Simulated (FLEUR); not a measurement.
# Ge (Cmmm) in FLEUR: further runs

One crystal, Ge, is run at these levels: PBEsol; tasks: single point.

Everything below comes from runs of FLEUR MaX-R8.1 (later development tree). Logs are shortened: lines on timing, memory, paths and dates and some standing lists are left out, and cuts for length are marked.

**1. The structure**

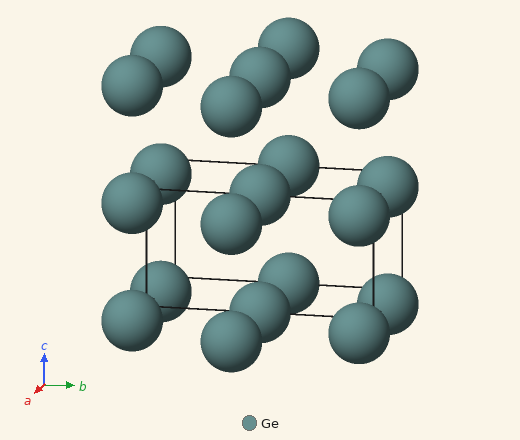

The structure, seen slightly off an axis (germanium teal).

This isn't the form of Ge at room conditions, which is diamond.

**2. Single point, PBEsol**

File inp.xml:

```xml
<?xml version="1.0" encoding="UTF-8" standalone="no"?>
<fleurInput fleurInputVersion="0.39">
   <comment>
      Ge                                                                                                  
   </comment>
   <calculationSetup>
      <cutoffs Kmax="4.47" Gmax="13.9" GmaxXC="13.9" numbands="0"/>
      <scfLoop itmax="60" minDistance="0.00001" maxIterBroyd="15" imix="Anderson" alpha="0.05" precondParam="0.0" spinf="2.0" sdNocoIR="T"/>
      <coreElectrons ctail="T" frcor="F" kcrel="0" coretail_lmax="0"/>
      <xcFunctional name="PBEs" relativisticCorrections="F"/>
      <magnetism jspins="1"/>
      <soc l_soc="F" theta="0.0" phi="0.0" spav="F"/>
      <expertModes spex="0" secvar="F"/>
      <geometryOptimization l_f="F" forcealpha="1.0" forcemix="BFGS" epsdisp="0.00001" epsforce="0.00001"/>
      <ldaU l_linMix="F" mixParam="0.05" spinf="1.0"/>
   </calculationSetup>
   <cell>
      <bzIntegration valenceElectrons="22.0" mode="hist" fermiSmearingEnergy="0.00183747">
         <kPointListSelection listName="default-1"/>
         <!-- k-points included here -->
         <xi:include xmlns:xi="http://www.w3.org/2001/XInclude" href="kpts.xml"> </xi:include>
      </bzIntegration>
      <!-- symmetry operations included here -->
      <xi:include xmlns:xi="http://www.w3.org/2001/XInclude" href="sym.xml"> </xi:include>
      <bulkLattice scale="1.0">
         <bravaisMatrix>
            <row-1>    2.7254558610323478    -5.0728960003446995     0.0000000000000000</row-1>
            <row-2>    2.7254558610323478     5.0728960003446995     0.0000000000000000</row-2>
            <row-3>    0.0000000000000000     0.0000000000000000     5.2635112600730967</row-3>
         </bravaisMatrix>
      </bulkLattice>
   </cell>
   <atomSpecies>
      <species name="Germanium (Ge)" element="Ge" atomicNumber="32">
         <mtSphere radius="2.19" gridPoints="807" logIncrement="0.015"/>
         <atomicCutoffs lmax="10" lnonsphr="10"/>
         <electronConfig flipSpins="F">
            <coreConfig>(1s1/2) (2s1/2) (2p1/2) (2p3/2)</coreConfig>
            <valenceConfig>(3s1/2) (3p1/2) (3p3/2) (4s1/2) (3d3/2) (3d5/2) (4p1/2) (4p3/2)</valenceConfig>
            <stateOccupation state="(4p1/2)" spinUp="0.333333" spinDown="0.333333"/>
            <stateOccupation state="(4p3/2)" spinUp="0.666667" spinDown="0.666667"/>
         </electronConfig>
         <energyParameters s="4" p="4" d="3" f="4"/>
         <lo type="SCLO" l="0" n="3" eDeriv="0"/>
         <lo type="SCLO" l="1" n="3" eDeriv="0"/>
         <lo type="SCLO" l="1" n="3" eDeriv="1"/>
         <lo type="HELO" l="2" n="4" eDeriv="0"/>
         <lo type="HELO" l="2" n="4" eDeriv="1"/>
         <lo type="SCLO" l="3" n="4" eDeriv="2"/>
      </species>
   </atomSpecies>
   <atomGroups>
      <atomGroup species="Germanium (Ge)">
         <relPos label="                   1">1.000/2.000 1.000/2.000 .0000000000</relPos>
         <force calculate="T" relaxXYZ="TTT"/>
      </atomGroup>
   </atomGroups>
   <output dos="F" band="F" slice="F">
      <checks vchk="F" cdinf="F"/>
      <bandDOS minEnergy="-.5*Htr" maxEnergy="0.5*Htr" sigma="0.015" storeEVData="T"/>
      <vacuumDOS vacdos="F" integ="F" star="F" nstars="0" locx1="0.0" locy1="0.0" locx2="0.0" locy2="0.0" nstm="0" tworkf="0.0"/>
      <unfoldingBand unfoldBand="F" supercellX="1" supercellY="1" supercellZ="1"/>
      <plotting iplot="0" polar="F">
         <plot TwoD="T" vec1="  1.0  0.0  0.0" vec2="  0.0  1.0  0.0" vec3="  0.0  0.0  1.0" zero="  0.0  0.0  0.0" file="plot"/>
      </plotting>
      <chargeDensitySlicing numkpt="0" minEigenval="0.0" maxEigenval="0.0" nnne="0" pallst="F"/>
      <specialOutput eonly="F"/>
      <moessbauerParams electricFieldGradient="T" isomerShift="T" coreHyperfine="T" valenceHyperfine="T"/>
      <magneticCircularDichroism mcd="F" energyLo="-10.0" energyUp="0.0"/>
   </output>
  <!-- We include the file relax.xml here to enable relaxations (see documentation) -->
  <xi:include xmlns:xi="http://www.w3.org/2001/XInclude" href="relax.xml"> <xi:fallback/> </xi:include>
</fleurInput>
```

File crystal.txt:

```
Ge
&input cartesian=F /
1.4422491310  -2.6844609567  0.0000000000
1.4422491310  2.6844609567  0.0000000000
0.0000000000  0.0000000000  2.7853302082
1.8897261246
1.0 1.0 1.0

1
32 0.5000000000  0.5000000000  0.0000000000

&kpt div1=11 div2=11 div3=10 gamma=T /
```

Potentials or basis: all-electron, FLAPW.

Command:

```sh
$ inpgen -f crystal.txt -profile fastHighL
$ # inp.xml edited to the form shown
$ fleur_MPI
```

Output:

```text
Welcome to FLEUR        (www.flapw.de)
      MaX-Release 8.1          (www.max-centre.eu)

 ========== k-point set info ==========
 Selected k-point list: default-1
 k-point list type: mesh
 11 x 11 x 10
 Number of k points: 216

 ------------Calculation Setup---------------------------
 Number of MPI-tasks      :            1
 Number of PE/node        :            1
 Number of OMP-threads    :            1
 Most efficient MPI parallelization for:
           1           2           3           4           6           8           9          12          18          24          27          36          54          72         108         216
 Additional eigenvalue parallelization possible
 Number of basis functions:          272
 Approximate size of matrices (H+S) per k-point:         0.001 GB
 --------------------------------------------------------
 Iteration:     1   Distance:       3.85261816 me/bohr^3
 Iteration:     2   Distance:       3.54730260 me/bohr^3
 Iteration:     3   Distance:       1.57978411 me/bohr^3
 Iteration:     4   Distance:       0.18884035 me/bohr^3
 Iteration:     5   Distance:       0.16205904 me/bohr^3
 Iteration:     6   Distance:       0.02873323 me/bohr^3
 Iteration:     7   Distance:       0.00756595 me/bohr^3
 Iteration:     8   Distance:       0.00322441 me/bohr^3
 Iteration:     9   Distance:       0.00072585 me/bohr^3
 Iteration:    10   Distance:       0.00050019 me/bohr^3
 Iteration:    11   Distance:       0.00001922 me/bohr^3
 Iteration:    12   Distance:       0.00002764 me/bohr^3
 Iteration:    13   Distance:       0.00000109 me/bohr^3

 ********************************************************************
 Run finished successfully
 Stop message:
   all done
 ********************************************************************
```

out.xml (last iteration):

```text
<iteration numberForCurrentRun="   13" overallNumber="   13">
         <energyParameters units="Htr">
            <atomicEP atomType="1" spin="1" branch="4s" branchLowest="-5.77" branchHighest="0.96" value="-0.1084940632"/>
            <atomicEP atomType="1" spin="1" branch="4p" branchLowest="-3.83" branchHighest="1.65" value="0.1146646285"/>
            <atomicEP atomType="1" spin="1" branch="3d" branchLowest="-9.99" branchHighest="-0.64" value="-0.6589860780"/>
            <atomicEP atomType="1" spin="1" branch="4f" branchLowest="-9.99" branchHighest="3.56" value="0.4791252307"/>
            <loAtomicEP atomType="1" spin="1" branch="3s" branchLowest="-49.94" branchHighest="-5.77" value="-5.7660723431"/>
            <loAtomicEP atomType="1" spin="1" branch="3p" branchLowest="-43.60" branchHighest="-3.83" value="-3.8316916538"/>
            <loAtomicEP atomType="1" spin="1" branch="3p" branchLowest="-43.60" branchHighest="-3.83" value="-3.8316916538"/>
            <heloAtomicEP atomType="1" spin="1" branch="4d" branchLowest="2.09" branchHighest="2.09" value="2.0918761308"/>
            <heloAtomicEP atomType="1" spin="1" branch="4d" branchLowest="2.09" branchHighest="2.09" value="2.0918761308"/>
            <loAtomicEP atomType="1" spin="1" branch="4f" branchLowest="-9.99" branchHighest="3.56" value="0.4791289404"/>
         </energyParameters>
         <eigenvalues>
            <eigenvaluesAt spin="1" ikpt="1" k_x="0.00000000" k_y="0.00000000" k_z="0.00000000">
                      -5.7660751254       -3.8303861567       -3.8298082193       -3.8285115254       -0.6707579634
                      -0.6695564089       -0.6681485265       -0.6650774883       -0.6644435888       -0.2102991594
                       0.4615451950        0.4738221962        0.5234021656        0.5938186208        0.6685632234
                       0.7404828476        0.7600379276        0.7873820561
            </eigenvaluesAt>
            <eigenvaluesAt spin="1" ikpt="2" k_x="0.00000000" k_y="0.00000000" k_z="0.10000000">
                      -5.7660746816       -3.8303854260       -3.8298076101       -3.8285190598       -0.6702229685
                      -0.6695174659       -0.6681249522       -0.6652492018       -0.6646111937       -0.2036168184
                       0.3821708369        0.4799791298        0.5295492283        0.6549197495        0.6952854713
                       0.7549346109        0.7661922952        0.7939306578
            </eigenvaluesAt>
            <eigenvaluesAt spin="1" ikpt="3" k_x="0.00000000" k_y="0.00000000" k_z="0.20000000">
                      -5.7660735674       -3.8303841324       -3.8298062087       -3.8285399537       -0.6694951856
                      -0.6687656341       -0.6680650198       -0.6657172729       -0.6650638054       -0.1837625032
                       0.2705268220        0.4976368064        0.5471564647        0.6827178815        0.7464560980
                       0.7844321252        0.8132680296        0.8513854949
            </eigenvaluesAt>
            <eigenvaluesAt spin="1" ikpt="4" k_x="0.00000000" k_y="0.00000000" k_z="0.30000000">
                      -5.7660722284       -3.8303827973       -3.8298051680       -3.8285657982       -0.6693979672
                      -0.6680003231       -0.6670444319       -0.6662950239       -0.6656246195       -0.1517486835
                       0.1690004705        0.5237662374        0.5731350967        0.7133130191        0.7758893126
                       0.8137108542        0.8439676753        0.9291602586
            </eigenvaluesAt>
         </eigenvalues>
         <bandgap value="0.0416159879" units="eV"/>
         <sumValenceSingleParticleEnergies value="-40.9750882189" units="Htr"/>
         <FermiEnergy value="0.2339260284" units="Htr"/>
         <valenceDensity>
            <mtCharges spin="1">
               <mtCharge atomType="1" total="19.8687072" s="3.1248527" p="6.7735096" d="9.9659380" f="0.0039838"/>
            </mtCharges>
            <spinDependentCharge spin="1" total="22.0000000" interstitial="2.1312928" mtSpheres="19.8687072"/>
            <totalCharge value="22.0000000000"/>
         </valenceDensity>
         <coreStates atomType="     1" atomicNumber=" 32" spin="1" kinEnergy="   1816.7359103472" eigValSum="  -1165.4878854152" lostElectrons=" 0.000000">
            <state n="1" l="0" j="0.5" energy="-401.9625114043" weight="1.0000000000"/>
            <state n="2" l="0" j="0.5" energy="-49.9438399280" weight="1.0000000000"/>
            <state n="2" l="1" j="0.5" energy="-44.3924854338" weight="1.0000000000"/>
            <state n="2" l="1" j="1.5" energy="-43.2225529708" weight="2.0000000000"/>
         </coreStates>
         <allElectronCharges>
            <spinDependentCharge spin="1" total="32.0000000" interstitial="2.1312928" mtSpheres="29.8687072"/>
            <totalCharge value="32.0000000002"/>
         </allElectronCharges>
         <moessbauerParams unitsHFF="kG" unitsIS="e/bohr^3" unitsEFG="Htr/bohr^2">
            <coreIsomerShift atomType="1" isTotal="31396.18684">
               <shell n="1" l="0" isomerShift="28504.50066"/>
               <shell n="2" l="0" isomerShift="2866.50186"/>
               <shell n="2" l="1" isomerShift="25.18432"/>
            </coreIsomerShift>
            <isomerShift atomType="1" nucleusRadius="0.0000986" averageDensity="31868.43417"/>
            <electricFieldGradient atomType="1" VXX="0.09754" VYY="0.48541" VZZ="-0.58295" asymParam="0.66535">
            </electricFieldGradient>
         </moessbauerParams>
         <totalEnergy                                    value="    -2097.5500393123" units="Htr">
            <sumOfEigenvalues                            value="    -1206.4629736341">
               <coreElectrons value="-1165.4878854152"/>
               <valenceElectrons value="-40.9750882189"/>
            </sumOfEigenvalues>
            <densityCoulombPotentialIntegral value="-3245.0351369125"/>
            <densityEffectivePotentialIntegral value="-3347.5498379349"/>
            <chargeDenXCDenIntegral value="-78.1543419798"/>
            <FockExchangeEnergyValence value="0.0000000000"/>
            <FockExchangeEnergyCore value="0.0000000000"/>
            <atomTypeDependentContributions atomType="1">
               <electronNucleiInteractionDifferentMTs value="2520.3131469645"/>
               <MadelungTerm value="-17.6518462125"/>
            </atomTypeDependentContributions>
            <tkbTimesEntropy value="0.0001761383"/>
            <freeEnergy value="-2097.5502154506"/>
            <extrapolationTo0K value="-2097.5501273814"/>
         </totalEnergy>
         <densityConvergence units="me/bohr^3">
            <chargeDensity spin="1" distance="0.0000010854"/>
         </densityConvergence>
      </iteration>
```

Run time: 78 s. Hardware: 1 thread of Arm Neoverse V1, shared host; peak memory 0.08 GiB.

What came out:

```
Free energy                                           : -57077.2491 eV
Band gap on the k mesh                                : none (metal or under the smearing width)
Valence electrons inside the program's atomic spheres : Ge 19.87 (radii Ge 2.19 bohr)
```

Core levels (eV from the Fermi level):
| atom | levels |
| --- | --- |
| 1 Ge | 1s1/2 -10944.3, 2s1/2 -1365.4, 2p1/2 -1214.3, 2p3/2 -1182.5 |

(Continued in part 2 of 3.)
